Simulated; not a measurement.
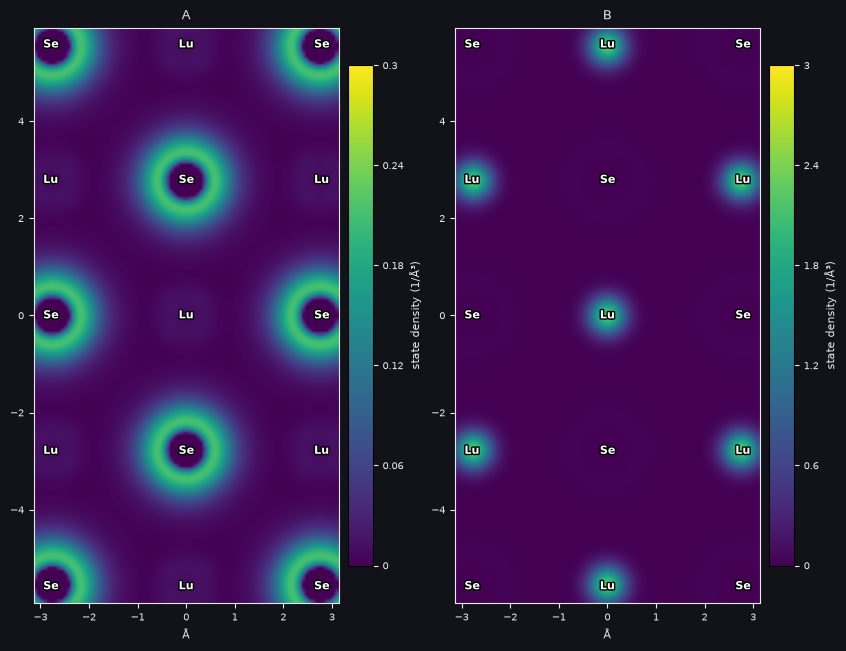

LuSe: densities of the states in two energy windows, on the (001) plane of the conventional cell.

Space group Fm-3m; the calculation finds a residual pressure of about 3 GPa at this fixed cell.

Level of theory: DFT PBE, scalar-relativistic, plane waves, PAW.

The plotted fields are those of the smooth pseudo-waves, so they aren't physical inside the PAW spheres.

**Match the panels to the energy ranges (zero at the Fermi level): −16.0 to −14.7 eV and −7.9 to −3.0 eV.**

Panel A: −16.0 to −14.7 eV, a separate group of bands (semicore or deep states), mainly Se 4s (75 %) and Lu 5d (15 %).
Panel B: −7.9 to −3.0 eV, a separate group of bands, mainly Lu 4f (70 %) and Se 4p (20 %).
The characters are Löwdin shares on a minimal set of atomic orbitals.

Cost of the run: 6.3 s on 1 thread of Arm Neoverse N1, on a shared host, peak memory 0.35 GiB.
